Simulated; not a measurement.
Run report: SiO2, band-structure calculation (part 1 of 2)

System: SiO2 (24 atoms in the cell).
Method: DFT r2SCAN, scalar-relativistic, plane waves, PAW, no spin polarisation.

The structure derives from a Materials Project entry.

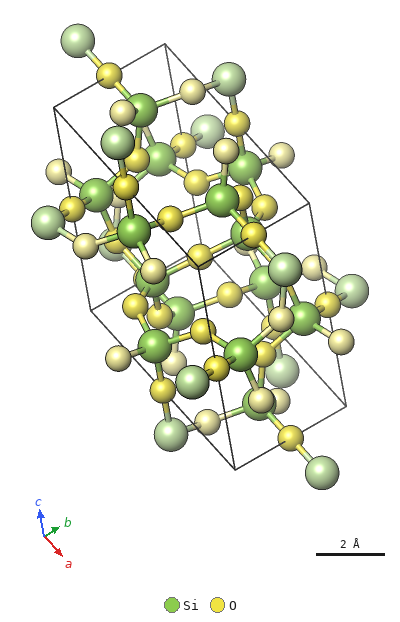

The structure as given in the input (ball-and-stick view of the cell of the calculation, seen slightly off an axis; neighbours outside the cell are drawn fainter). An atom can appear more than once, as a periodic image. Near neighbours in the periodic cell (some may lie outside the picture): Si has 4 O at 1.59 to 1.62 Å; O has 2 Si at 1.59 to 1.62 Å.

Input
```yaml
crystal:
  lattice:
    - [-4.2235302601, 4.2235302601, 4.2235302601]
    - [4.2235302601, -4.2235302601, 4.2235302601]
    - [4.2235302601, 4.2235302601, -4.2235302601]
  atoms:
    - { symbol: Si, position: [0.5, 0.0, 0.78249537] }
    - { symbol: Si, position: [0.28249537, 0.28249537, 0.28249537] }
    - { symbol: Si, position: [0.5, 0.0, 0.21750463] }
    - { symbol: Si, position: [0.71750463, 0.71750463, 0.71750463] }
    - { symbol: Si, position: [0.78249537, 0.5, 0.0] }
    - { symbol: Si, position: [0.0, 0.21750463, 0.5] }
    - { symbol: Si, position: [0.21750463, 0.5, 0.0] }
    - { symbol: Si, position: [0.0, 0.78249537, 0.5] }
    - { symbol: O, position: [0.68022506, 0.93022506, 0.75] }
    - { symbol: O, position: [0.75, 0.68022506, 0.93022506] }
    - { symbol: O, position: [0.81977494, 0.56977494, 0.25] }
    - { symbol: O, position: [0.75, 0.18022506, 0.43022506] }
    - { symbol: O, position: [0.06977494, 0.25, 0.31977494] }
    - { symbol: O, position: [0.5, 0.0, 0.0] }
    - { symbol: O, position: [0.25, 0.81977494, 0.56977494] }
    - { symbol: O, position: [0.43022506, 0.75, 0.18022506] }
    - { symbol: O, position: [0.31977494, 0.06977494, 0.25] }
    - { symbol: O, position: [0.18022506, 0.43022506, 0.75] }
    - { symbol: O, position: [0.93022506, 0.75, 0.68022506] }
    - { symbol: O, position: [0.5, 0.5, 0.5] }
    - { symbol: O, position: [0.25, 0.31977494, 0.06977494] }
    - { symbol: O, position: [0.0, 0.5, 0.0] }
    - { symbol: O, position: [0.0, 0.0, 0.5] }
    - { symbol: O, position: [0.56977494, 0.25, 0.81977494] }
basis:
  ecutwfc: 500
kpoints:
  mp_grid: { grid: [4, 4, 4] }
  band_path:
    path:
      - [[0.0, 0.0, 0.0], [0.5, -0.5, 0.5], [0.0, 0.0, 0.5], [0.0, 0.0, 0.0], [0.25, 0.25, 0.25], [0.5, -0.5, 0.5]]
      - [[0.25, 0.25, 0.25], [0.0, 0.0, 0.5]]
    npoints: 10
hamiltonian:
  xc: r2scan
scf:
  occupations: { method: gaussian, width: 0.02 }
  n_extra_bands: 60
output:
  forces: true
  stress: true
  eigenvalues: true
  populations: true
  dos: { projected: true, de: 0.02, nscf_kmesh: { grid: [6, 6, 6] } }
  bader: false
  write_density: true
  write_potential: true
  elf: true
  volumetric_format: npy
```

Launched with:
```bash
dft run input.yaml --threads 4 --pin off --max-ram 10240MiB --backend cpu --events-out ev --progress --plain --runs-dir out
```

What the program printed
```
scf.n_extra_bands = 60 over 64 filled bands (N_el = 128.0): the run solves 124 bands
Engine: dft, x86_64-unknown-linux-gnu
Pseudopotentials: kind: paw
Pseudopotential: Si, paw, valence charge 4, recommended cutoff 500 eV (meta_gga), Si.paw
Pseudopotential: O, paw, valence charge 6, recommended cutoff 500 eV (meta_gga), O.paw
Functional definition: r2SCAN
  parameter k0 = 0.174
  parameter k1 = 0.065
  parameter a1 = 4.9479
  exchange = r2scan_x(k0 = k0, k1 = k1, a1 = a1)
  correlation = r2scan_c
Crystal: 24 atoms, lattice volume = 301.361 Å³
Basis set: ecut = 500 eV, 7707 PW (Γ), exchange–correlation on 216×216×216 points (64 copies of the dense FFT grid, shifted against one another)
Bands: 124, of which v1, the nominal top of the filled ones, is band 64 counted from 1 (63 counted from 0)
Symmetry: 24 space group operations
Space group: Ia-3 (ITA 206), of the structure as read, at distance tolerance 6.7e-5 Å
k-points: 8 of 64
Non-local potential: Si, projectors of the file, l = 0: 2, l = 1: 2, l = 2: 2
Non-local potential: O, projectors of the file, l = 0: 2, l = 1: 2, l = 2: 1
PAW form: soft (Blöchl's): semilocal exchange-correlation on the pseudo side does not see the compensation charge
PAW frozen core: Si, regenerated for the run's functional (the file was generated under x = pbe(κ = 0.804, μ = 0.2195149727645171), c = pbe(β = 0.06672455060314922))
PAW frozen core: O, regenerated for the run's functional (the file was generated under x = pbe(κ = 0.804, μ = 0.2195149727645171), c = pbe(β = 0.06672455060314922))
PAW one-centre angular grid: Si, 302 points (default); XC on 160 Gauss nodes
PAW one-centre angular grid: O, 302 points (default); XC on 160 Gauss nodes
Initial density: superposition of atomic densities (neutral atoms: chi_scale 0, normalization atom), corrected by the library's trained network
Initial wavefunctions: pseudopotential atomic-orbital guess
Functional: x = r2scan, c = r2scan; τ floored in thin density (d = 2e-4 eV/Å³)
SCF iter   1: F=—  HF=-14239.589738 eV  |F-HF|=—  |Δ(HF+E_count)|=         —  Δρ=7.26e-3  dr2=1.61e-1  dr2_τ=2.10e0  ethr=1.77e-3  ⟨swp⟩=6.0  Hψ=4900  notcnv=0  defer=290
preconditioner: auto → Resta (q_TF=auto, 2.365 Å⁻¹)  ε∞=2.3  [insulator: Δε(μ)=6.603 eV  Ē_g=21.340 eV  σ=0.020 eV  W_gap=1.00  n_scr=78 (ndim 8)  ℏωp=24.2 eV  f_vac=0.102  D(μ)=0.00/eV (n_scr^D=0)  ε∞_Penn≈2.3]
SCF iter   2: F=—  HF=-14240.270165 eV  |F-HF|=—  |Δ(HF+E_count)|=   6.80e-1  Δρ=4.78e-3  dr2=4.49e-2  dr2_τ=3.76e-3  ethr=1.26e-4  ⟨swp⟩=3.0  Hψ=1754  notcnv=0  defer=431
SCF iter   3: F=—  HF=-14240.263614 eV  |F-HF|=—  |Δ(HF+E_count)|=   6.55e-3  Δρ=8.78e-4  dr2=1.95e-3  dr2_τ=5.82e-4  ethr=3.51e-5  ⟨swp⟩=2.0  Hψ=994  notcnv=0  defer=431
SCF iter   4: F=—  HF=-14240.263429 eV  |F-HF|=—  |Δ(HF+E_count)|=   1.85e-4  Δρ=3.56e-4  dr2=2.23e-4  dr2_τ=4.41e-5  ethr=1.52e-6  ⟨swp⟩=2.0  Hψ=1074  notcnv=0  defer=431
SCF iter   5: F=—  HF=-14240.263384 eV  |F-HF|=—  |Δ(HF+E_count)|=   4.49e-5  Δρ=9.59e-5  dr2=9.36e-6  dr2_τ=1.77e-6  ethr=1.74e-7  ⟨swp⟩=2.0  Hψ=980  notcnv=0  defer=431
SCF iter   6: F=—  HF=-14240.263275 eV  |F-HF|=—  |Δ(HF+E_count)|=   1.09e-4  Δρ=2.54e-5  dr2=1.92e-6  dr2_τ=7.24e-8  ethr=7.32e-9  ⟨swp⟩=2.0  Hψ=1073  notcnv=0  defer=431
SCF iter   7: F=-14240.263275 eV  HF=-14240.263275 eV  |F-HF|=2.49e-8  |Δ(HF+E_count)|=   2.61e-7  Δρ=3.58e-6  dr2=4.39e-8  dr2_τ=2.64e-9  ethr=7.81e-11  ⟨swp⟩=18.8  Hψ=9582  notcnv=0
SCF 1 converged in 7 iterations: F = -14240.263275 eV  dr2 = 4.39e-8
  greatest PAW one-centre occupation: 0.870 electrons in one spin orbital (limit 2), on the O atom at site 22 (counted from 0), in its partial waves of l = 0
```

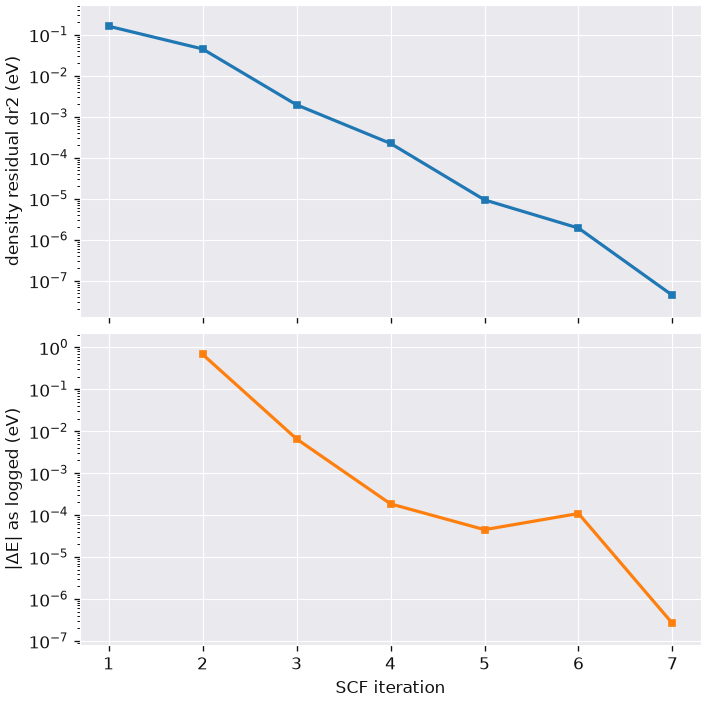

Convergence of the self-consistent field: density residual dr2 and size of the energy change against the SCF iteration. The residual falls at every step.

```
NSCF: frozen V_eff on 62 k-points
NSCF: frozen V_eff on 18 k-points
SCF converged after 7 iterations
Free energy (F): -14240.263275 eV
Harris-Foulkes:  -14240.263275 eV  (|F-HF|=2.49e-8)
Internal energy: -14240.263275 eV  (E = F + TS)
E sigma→0 (E₀):  -14240.263275 eV
Fermi energy:    5.279167 eV
--- Per-component energies (eV) ---
  E_band       = -637.788157
  E_kinetic    = 3240.957024
  E_local      = -7823.179822  (includes V_loc(G=0)·N_el)
  E_nonlocal   = 943.862250
  E_hartree    = 2811.233921
  E_xc         = -1601.033563
  E_vxc        = -2118.980932  (∫ρ·V_xc dr)
  E_paw        = -6734.842071  (= ΣΔE_a)
  E_vpaw       = -635.997106  (= ΣTr[D̂ρ^β])
  E_aug_tail   = 0.016490  (compensation charges beyond the density's cutoff)
  E_vtau       = 133.063490  (kinetic-family band-sum trace: ∫τ·v_τ [+ j·A + Jᵃ·Aᵃ] dr)
  E_ewald      = -5076.154985
  E_core_change = -1.122519  (= ΣΔE_core)
  E_smearing   = -0.000000  (= −TS)
  E_closure    = -0.000000  (closes the sum)
  Σ components = -14240.263275   (vs F -14240.263275, Δ=0.00e0)
--- Forces (eV/Å), atoms counted from 1 ---
  atom   1  Si     0.00440482     0.00440482    -0.00440482
  atom   2  Si     0.00440482     0.00440482     0.00440482
  atom   3  Si    -0.00440482    -0.00440482     0.00440482
  atom   4  Si    -0.00440482    -0.00440482    -0.00440482
  atom   5  Si    -0.00440482     0.00440482     0.00440482
  atom   6  Si    -0.00440482     0.00440482    -0.00440482
  atom   7  Si     0.00440482    -0.00440482    -0.00440482
  atom   8  Si     0.00440482    -0.00440482     0.00440482
  atom   9  O     -0.00000000    -0.00000000    -0.00021017
  atom  10  O     -0.00021017     0.00000000    -0.00000000
  atom  11  O      0.00000000     0.00000000     0.00021017
  atom  12  O     -0.00021017     0.00000000     0.00000000
  atom  13  O      0.00000000     0.00021017     0.00000000
  atom  14  O     -0.00000000    -0.00000000     0.00000000
  atom  15  O      0.00021017     0.00000000    -0.00000000
  atom  16  O     -0.00000000    -0.00021017     0.00000000
  atom  17  O      0.00000000    -0.00000000     0.00021017
  atom  18  O      0.00000000     0.00000000    -0.00021017
  atom  19  O     -0.00000000    -0.00021017    -0.00000000
  atom  20  O     -0.00000000    -0.00000000     0.00000000
  atom  21  O      0.00021017    -0.00000000    -0.00000000
  atom  22  O      0.00000000    -0.00000000    -0.00000000
  atom  23  O      0.00000000    -0.00000000     0.00000000
  atom  24  O      0.00000000     0.00021017    -0.00000000
  max |Σ_I F_I| component: 5.20e-18 eV/Å
--- Stress (GPa, compression-positive) ---
        0.041154      -0.000000      -0.000000
       -0.000000       0.041154       0.000000
       -0.000000       0.000000       0.041154
  P = ⅓ Tr σ = 0.0412 GPa (0.412 kbar)
--- Band table (eV; the first three rows and the last of 8) ---
  k-point 0: bands = ["-18.2773", "-17.6661", "-17.2997", "-17.2997", "-17.2997", "-16.7876", "-16.7876", "-16.7876", "-16.2349", "-16.2349", "-16.1786", "-16.1786", "-16.1443", "-16.1443", "-16.1443", "-16.0310", "-6.2575", "-6.2575", "-6.2575", "-5.0482", "-5.0482", "-5.0482", "-4.6150", "-3.5005", "-3.5005", "-3.5005", "-2.9626", "-2.9626", "-2.9626", "-2.9450", "-2.9450", "-2.9450", "-1.4714", "-1.4714", "-0.5111", "-0.5111", "-0.5111", "-0.4953", "-0.4953", "-0.4953", "-0.2773", "-0.2773", "-0.2555", "-0.2555", "-0.2555", "0.5818", "0.6469", "0.6469", "0.6469", "0.8511", "0.8511", "0.8511", "1.0140", "1.0140", "1.0140", "1.3497", "1.3940", "1.3940", "1.6134", "1.6134", "1.6134", "1.9138", "1.9138", "1.9138", "8.5750", "10.8462", "11.4170", "11.4170", "11.4365", "12.7911", "12.7911", "12.7911", "13.2186", "13.2186", "13.2186", "13.2384", "13.2384", "13.2384", "13.4629", "13.4629", "13.7611", "13.7611", "13.7611", "14.4503", "15.1050", "15.2196", "15.2196", "15.2196", "15.7822", "15.7822", "15.7822", "16.3674", "16.3674", "16.3674", "16.4795", "16.4795", "16.5811", "16.5811", "16.5811", "17.7993", "17.7993", "17.7993", "17.8030", "17.8030", "17.8030", "18.4371", "18.4371", "18.4371", "18.4500", "18.4500", "18.6682", "18.6682", "18.6682", "19.6963", "19.6963", "19.6963", "19.7190", "19.7190", "19.7190", "21.4081", "21.4081", "21.6749", "21.6749", "21.6749"]
```

Cost: the r2SCAN single point behind this (24 atoms in its input) took 53 s of wall time on 4 threads of Intel Xeon Platinum 8488C (Sapphire Rapids), with a peak memory of 2.6 GiB. The host was shared, and the program was a development build.
